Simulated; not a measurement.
**Run report: TaN, geometry relaxation (part 1 of 2)**

The run: geometry relaxation of TaN (P6₃mc, 4 atoms in the cell). Method and program: DFT r2SCAN, scalar-relativistic, plane waves, PAW, no spin polarisation.

The structure derives from an entry of the Crystallography Open Database. It belongs to a series of runs on one base structure; here: biaxial strain in the a-b plane, c and atoms relaxed: +4.5 %.

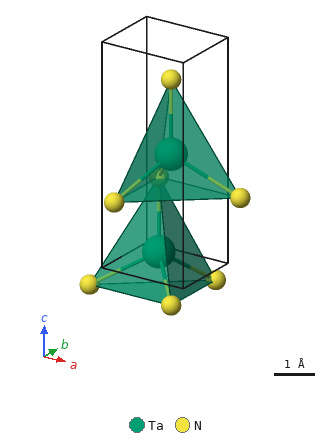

*The structure as given in the input (polyhedral view of the cell of the calculation, seen slightly off an axis; polyhedra are completed across the faces of the cell).*

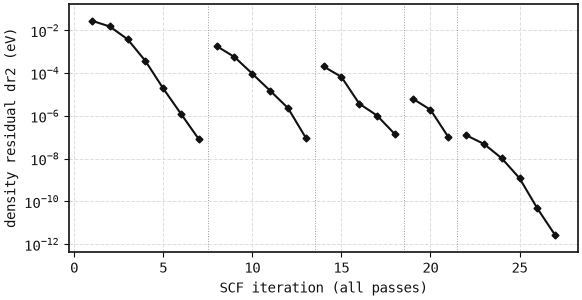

*Convergence of the self-consistent field: density residual dr2 against the SCF iteration. The dotted lines part the SCF passes of the relaxation: geometry steps, rejected trials and re-solves on a re-selected basis.*

The 5 passes take 3 to 7 iterations each, 27 in all.

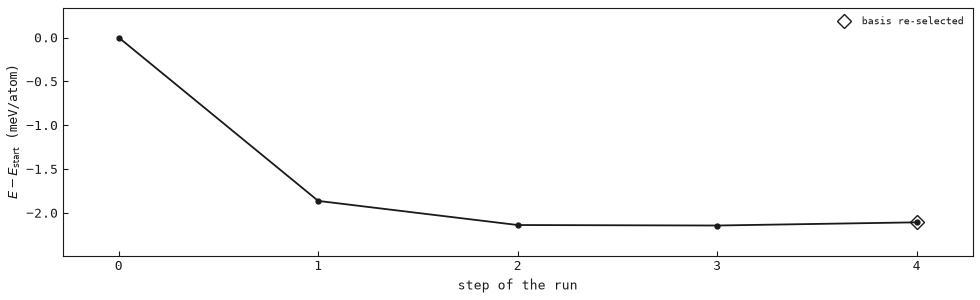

*Progress of the relaxation, step by step (the first geometry is step 0 here and step 1 in the log).*

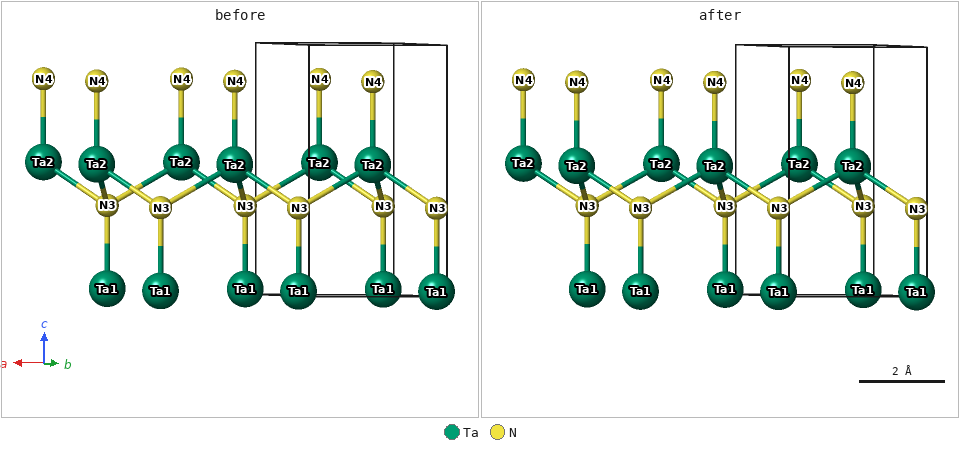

*Before (left) and after (right) the relaxation, at one scale (ball-and-stick view of the cell of the calculation, repeated 3 × 2 × 1, seen at an oblique angle).*

After 3 geometry steps the energy has fallen by 2.1 meV per atom. Largest force component: 0.28 eV/Å at the start, 0.00035 eV/Å at the end. Pressure: −10.89 GPa at the start and −9.25 GPa at the end. The largest moves relative to the cell, 0.012 Å, are those of Ta1, Ta2, N3 and N4. Largest moves by element: N 0.012 Å, Ta 0.012 Å. The volume changes by −0.7 %, with a = b stay at 3.276 Å, c 5.923 → 5.879 Å (−0.7 %). Distances before and after: Ta1–N4 2.141 → 2.127 Å, Ta1–N3 1.957 → 1.966 Å. The space group stays P6_3mc (No. 186). A last SCF at the same geometry on a re-selected plane-wave basis shifts the energy by +0.0 meV per atom. (Atoms are counted from 1 in the order of the input.)

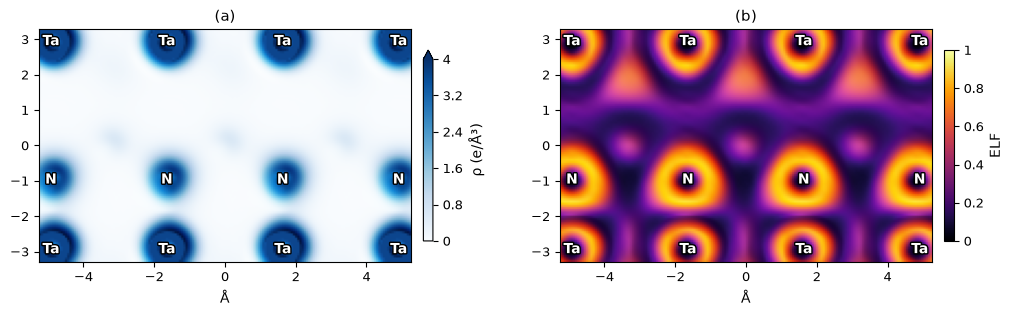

*(a) valence electron density; (b) ELF on the (100) plane of the conventional cell.*

The section cuts through Ta and N sites. Ta–N (1.97 Å): the density is about 1 e/Å³ at the midpoint; the ELF peaks at about 0.85 in the valence shell of N, 0.6 Å from its nucleus, and drops to about 0.30 between the two atoms. Away from the nuclei the density in this plane falls to 0.09 e/Å³ at its lowest. The strong features right at Ta lie inside the PAW spheres (semicore, d or f shells) and say nothing about bonding. In a PAW calculation such maps are meaningful between the atoms, not at the nuclei.

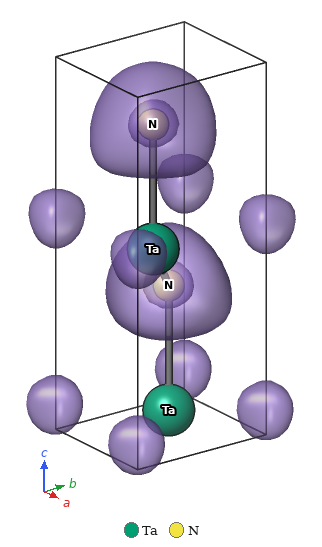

*Isosurface of the ELF at 0.6 (purple), seen slightly off an axis. Core shells and regions of very low density are left out. Sticks mark near contacts. The outline is the cell set on symmetry axes.*

Profiles from the grid: Ta–N (1.97 Å): the ELF peaks at about 0.85 in the valence shell of N, 0.6 Å from its nucleus, and drops to about 0.30 between the two atoms. Ta–N (2.13 Å): the ELF is about 0.25 at the midpoint; a polar contact without a shared pair, in a metal.

The input and output of the run follow.

**Input file**
```yaml
crystal:
  lattice:
    - [3.2755095321, 0.0, 0.0]
    - [-1.637754766, 2.8366744651, 0.0]
    - [0.0, 0.0, 5.9225118167]
  atoms:
    - { symbol: Ta, position: [0.3333333333, 0.6666666667, 0.0272453897] }
    - { symbol: Ta, position: [0.6666666667, 0.3333333333, 0.5272453897] }
    - { symbol: "N", position: [0.3333333333, 0.6666666667, 0.3577546103] }
    - { symbol: "N", position: [0.6666666667, 0.3333333333, 0.8577546103] }
basis:
  ecutwfc: 500
kpoints:
  mp_grid: { grid: [18, 18, 10] }
hamiltonian:
  xc: r2scan
scf:
  occupations: { method: gaussian, width: 0.1 }
output:
  forces: true
  stress: true
  eigenvalues: true
  write_density: true
  write_potential: true
  elf: true
  volumetric_format: npy
relax:
  adjacent_minimum: "off"
  f_tol: 0.008
  max_steps: 40
  cell: { stress_tol: 0.015, fix: [a, b, gamma] }
```

Launch command:
```bash
dft run input.yaml --threads 1 --pin off --max-ram 2560MiB --backend cpu --events-out ev --progress --plain --runs-dir out
```

**The program's output**
```
Engine: dft, x86_64-unknown-linux-gnu
Pseudopotentials: kind: paw
Pseudopotential: Ta, paw, valence charge 13, recommended cutoff 500 eV (meta_gga), Ta.paw
Pseudopotential: N, paw, valence charge 5, recommended cutoff 500 eV (meta_gga), N.paw
Functional definition: r2SCAN
  parameter k0 = 0.174
  parameter k1 = 0.065
  parameter a1 = 4.9479
  exchange = r2scan_x(k0 = k0, k1 = k1, a1 = a1)
  correlation = r2scan_c
Crystal: 4 atoms, lattice volume = 55.029 Å³
Basis set: ecut = 500 eV, 1371 PW (Γ), exchange–correlation on 96×96×180 points (64 copies of the dense FFT grid, shifted against one another)
Bands: 22, of which v1, the nominal top of the filled ones, is band 18 counted from 1 (17 counted from 0)
Symmetry: 12 space group operations
Space group: P63mc (ITA 186), of the structure as read, at distance tolerance 3.8e-5 Å
k-points: 222 of 3240 (time reversal used)
Non-local potential: Ta, projectors of the file, l = 0: 3, l = 1: 2, l = 2: 2, l = 3: 1
Non-local potential: N, projectors of the file, l = 0: 2, l = 1: 2, l = 2: 1
PAW form: soft (Blöchl's): semilocal exchange-correlation on the pseudo side does not see the compensation charge
PAW frozen core: Ta, regenerated for the run's functional (the file was generated under x = pbe(κ = 0.804, μ = 0.2195149727645171), c = pbe(β = 0.06672455060314922))
PAW frozen core: N, regenerated for the run's functional (the file was generated under x = pbe(κ = 0.804, μ = 0.2195149727645171), c = pbe(β = 0.06672455060314922))
PAW one-centre angular grid: Ta, 590 points (default); XC on 160 Gauss nodes
PAW one-centre angular grid: N, 302 points (default); XC on 160 Gauss nodes
Initial density: superposition of atomic densities (neutral atoms: chi_scale 0, normalization atom), corrected by the library's trained network
Initial wavefunctions: pseudopotential atomic-orbital guess
Functional: x = r2scan, c = r2scan; τ floored in thin density (d = 2e-4 eV/Å³)
SCF iter   1: F=—  HF=-20661.574116 eV  |F-HF|=—  |Δ(HF+E_count)|=         —  Δρ=1.03e-2  dr2=2.85e-2  dr2_τ=2.18e-1  ethr=1.77e-3  ⟨swp⟩=5.1  Hψ=21974  notcnv=0
preconditioner: auto → Kerker (q_TF=auto, 2.542 Å⁻¹)  [metal: Δε(μ)=0.002 eV  Ē_g=8.893 eV  σ=0.100 eV  W_gap=0.01  n_scr=22 (ndim 8)  ℏωp=22.4 eV  f_vac=0.000  D(μ)=1.00/eV (n_scr^D=2)]
SCF iter   2: F=—  HF=-20661.658211 eV  |F-HF|=—  |Δ(HF+E_count)|=   8.41e-2  Δρ=6.69e-3  dr2=1.54e-2  dr2_τ=1.32e-3  ethr=7.92e-5  ⟨swp⟩=2.0  Hψ=9768  notcnv=0
SCF iter   3: F=—  HF=-20661.662839 eV  |F-HF|=—  |Δ(HF+E_count)|=   4.63e-3  Δρ=3.14e-3  dr2=3.89e-3  dr2_τ=2.65e-4  ethr=4.28e-5  ⟨swp⟩=2.4  Hψ=7055  notcnv=0
SCF iter   4: F=—  HF=-20661.664784 eV  |F-HF|=—  |Δ(HF+E_count)|=   1.95e-3  Δρ=8.15e-4  dr2=3.77e-4  dr2_τ=1.67e-5  ethr=1.08e-5  ⟨swp⟩=2.0  Hψ=6732  notcnv=0
SCF iter   5: F=—  HF=-20661.664856 eV  |F-HF|=—  |Δ(HF+E_count)|=   7.22e-5  Δρ=1.67e-4  dr2=1.94e-5  dr2_τ=8.18e-7  ethr=1.05e-6  ⟨swp⟩=2.0  Hψ=6691  notcnv=0
SCF iter   6: F=—  HF=-20661.664874 eV  |F-HF|=—  |Δ(HF+E_count)|=   1.76e-5  Δρ=4.42e-5  dr2=1.25e-6  dr2_τ=6.48e-8  ethr=5.40e-8  ⟨swp⟩=2.2  Hψ=7427  notcnv=0
SCF iter   7: F=-20661.664875 eV  HF=-20661.664875 eV  |F-HF|=5.98e-8  |Δ(HF+E_count)|=   1.54e-6  Δρ=1.11e-5  dr2=8.20e-8  dr2_τ=5.07e-9  ethr=2.78e-10  ⟨swp⟩=8.5  Hψ=36966  notcnv=0
SCF 1 converged in 7 iterations: F = -20661.664875 eV  dr2 = 8.20e-8
  greatest PAW one-centre occupation: 0.998 electrons in one spin orbital (limit 2), on the Ta atom at site 1 (counted from 0), in its partial waves of l = 0
relax step   1: F+E_penalty+E_count = -20661.66487530 eV  Δ(F+E_penalty+E_count) = +0.000e0 eV  max|allowed force component| = 2.826e-1 eV/Å  Δτ_max = 0.0000 Å  P = -10.892 GPa  Ω = 55.029 Å³  fix = [a, b, gamma]  reactions: a -15.642, b -15.642 GPa  (7 SCF iters, dr2 threshold 1.00e-7 eV, accepted)
Crystal: 4 atoms, lattice volume = 54.616 Å³
Basis set: ecut = 500 eV, 1335 PW (Γ), exchange–correlation on 96×96×180 points (64 copies of the dense FFT grid, shifted against one another)
Initial density: handed on by an earlier stage of this run
Initial wavefunctions: those handed on with the density
iter 1 solved again at ethr=5.19e-6 eV; its pass at ethr=3.10e-3 eV (dr2=1.87e-3 eV) is discarded
SCF iter   1: F=—  HF=-20661.665901 eV  |F-HF|=—  |Δ(HF+E_count)|=         —  Δρ=1.91e-3  dr2=1.86e-3  dr2_τ=1.58e-2  ethr=5.19e-6  ⟨swp⟩=2.0  Hψ=29841  notcnv=0
preconditioner: auto → Kerker (q_TF=auto, 2.545 Å⁻¹)  [metal: Δε(μ)=0.025 eV  Ē_g=8.963 eV  σ=0.100 eV  W_gap=0.14  n_scr=22 (ndim 8)  ℏωp=22.5 eV  f_vac=0.000  D(μ)=1.01/eV (n_scr^D=2)]
SCF iter   2: F=—  HF=-20661.672400 eV  |F-HF|=—  |Δ(HF+E_count)|=   6.50e-3  Δρ=1.04e-3  dr2=5.76e-4  dr2_τ=2.64e-5  ethr=5.17e-6  ⟨swp⟩=2.0  Hψ=8450  notcnv=0
SCF iter   3: F=—  HF=-20661.672337 eV  |F-HF|=—  |Δ(HF+E_count)|=   6.35e-5  Δρ=4.21e-4  dr2=9.51e-5  dr2_τ=1.01e-5  ethr=1.60e-6  ⟨swp⟩=2.0  Hψ=7033  notcnv=0
SCF iter   4: F=—  HF=-20661.672327 eV  |F-HF|=—  |Δ(HF+E_count)|=   9.35e-6  Δρ=1.40e-4  dr2=1.52e-5  dr2_τ=2.65e-6  ethr=2.64e-7  ⟨swp⟩=2.0  Hψ=7003  notcnv=0
SCF iter   5: F=—  HF=-20661.672327 eV  |F-HF|=—  |Δ(HF+E_count)|=   3.16e-7  Δρ=6.55e-5  dr2=2.36e-6  dr2_τ=1.40e-7  ethr=4.23e-8  ⟨swp⟩=2.0  Hψ=7026  notcnv=0
SCF iter   6: F=-20661.672327 eV  HF=-20661.672327 eV  |F-HF|=3.11e-8  |Δ(HF+E_count)|=   4.69e-7  Δρ=1.18e-5  dr2=9.61e-8  dr2_τ=3.48e-9  ethr=1.11e-9  ⟨swp⟩=8.1  Hψ=35606  notcnv=0
SCF 2 converged in 6 iterations: F = -20661.672327 eV  dr2 = 9.61e-8
relax step   2: F+E_penalty+E_count = -20661.67232746 eV  Δ(F+E_penalty+E_count) = -7.452e-3 eV  max|allowed force component| = 1.479e-1 eV/Å  Δτ_max = 0.0080 Å  P = -9.041 GPa  Ω = 54.616 Å³  energy of the carried Pulay correction = +1.626e-4 eV  fix = [a, b, gamma]  reactions: a -14.114, b -14.114 GPa  (6 SCF iters, dr2 threshold 4.00e-7 eV, accepted)
Crystal: 4 atoms, lattice volume = 54.612 Å³
iter 1 solved again at ethr=5.44e-7 eV; its pass at ethr=3.10e-3 eV (dr2=1.96e-4 eV) is discarded
```

Cost: the r2SCAN cell relaxation behind this (4 atoms in its input) needed 94 s of wall time on one thread of AMD EPYC 9R45 (Zen 5), with a peak memory of 0.76 GiB. The host was shared, so the time is rough. The program was a development build.
